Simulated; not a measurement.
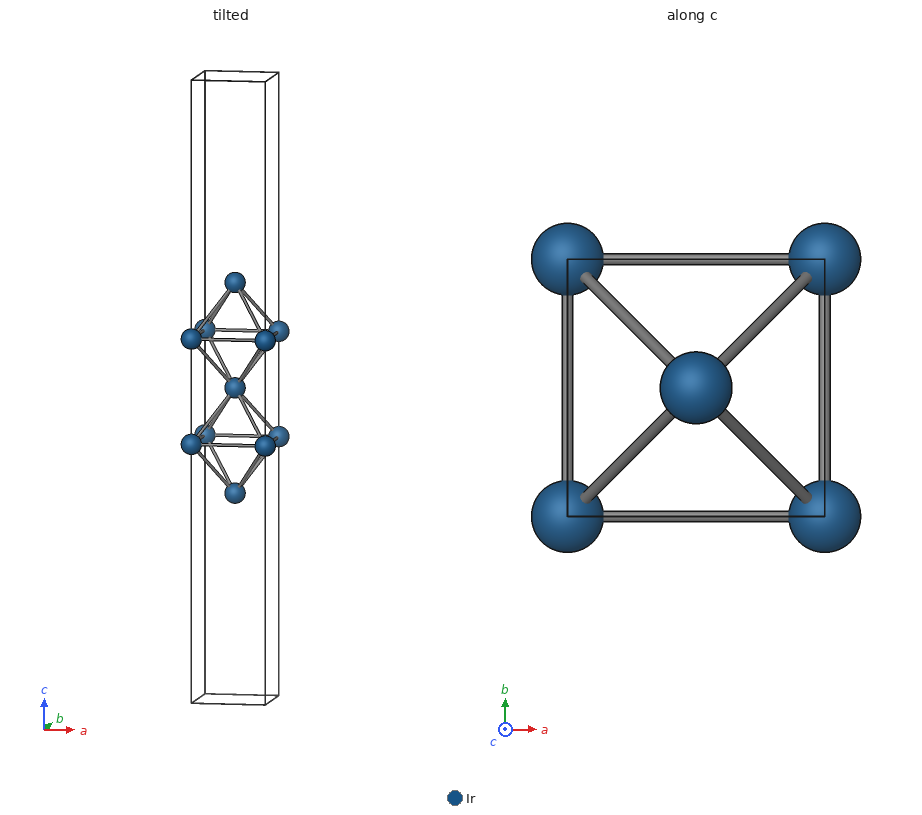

The image is a ball-and-stick drawing of a crystal, viewed slightly off an axis and along the c axis. The outline marks the simulation cell. Cell: a = 2.708 Å, b = 2.708 Å, c = 22.660 Å, α = 90.00°, β = 90.00°, γ = 90.00°.

What can be read from this drawing?

The element is iridium. The cell holds five atoms. Ir takes three kinds of site: 2h with eight Ir at about 2.7 Å; 2g with twelve Ir in a cuboctahedral arrangement at about 2.7 Å; 1d with twelve Ir in a cuboctahedral arrangement at about 2.7 Å. The contacts within bonding distance build Ir layers parallel to (001).

The structure was taken from a structure based on an entry of the Crystallography Open Database, from which, or from its relaxed cell, a slab was cut. Earlier steps of the study may have refined or changed the cell and positions. The program was used for an electronic-structure calculation on it.

At this level of theory the cell isn't at rest (forces up to 1.2 eV/Å), so its distances can differ from those at equilibrium, the more so the softer the solid.
